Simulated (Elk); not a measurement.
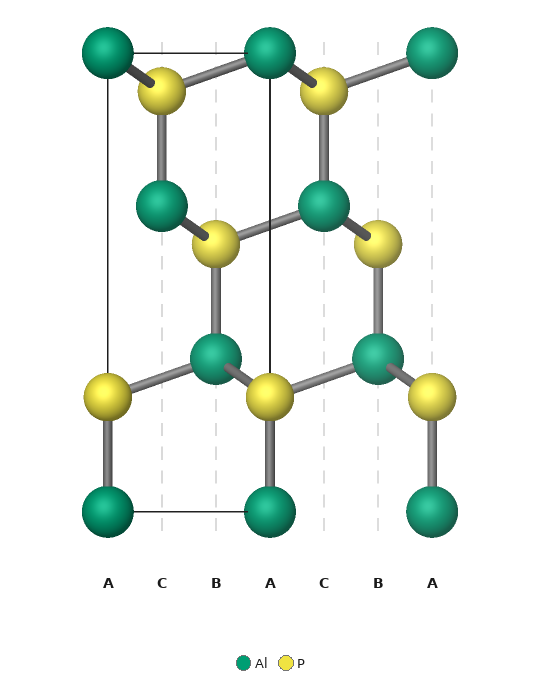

The picture looks along a close-packed row of the hexagonal mesh; [111] points upwards. The dashed lines mark the three columns A (0, 0), B (1/3, 2/3) and C (2/3, 1/3). The box is the hexagonal cell of the face-centred cubic lattice. The sequence starts with the first layer at or above the cell's origin.

AlP (space group F-43m, No. 216). Coordinates: a calculation's input that goes back to an entry of the Crystallography Open Database (an earlier step may have relaxed or displaced it).

> Read off the stacking sequence over one period.

Al(A) – P(A) – Al(B) – P(B) – Al(C) – P(C) (six layers in 9.44 Å).

> How are the P layers alone stacked?

P layers alone: ABC, the cubic close-packed type.

> Which positions between or in the P layers do the other atoms fill?

Al: three tetrahedral sites (per hexagonal cell).

> What short polytype symbol fits?

Polytype symbol 3C, the symbol of a tetrahedral polytype (number of double layers in the repeat and lattice).

Heights of the layers:

| layer | atoms (column) | height (Å) | to next (Å) |
| --- | --- | --- | --- |
| 1 | Al(A) | 0.00 | 2.36 |
| 2 | P(A) | 2.36 | 0.79 |
| 3 | Al(B) | 3.15 | 2.36 |
| 4 | P(B) | 5.51 | 0.79 |
| 5 | Al(C) | 6.29 | 2.36 |
| 6 | P(C) | 8.65 | 0.79 |

Time and hardware: the run behind this (2 atoms in its input) took 2.7 min on one thread of Arm Neoverse N1. The command was `OMP_NUM_THREADS=1 elk`. The host was shared with other jobs.
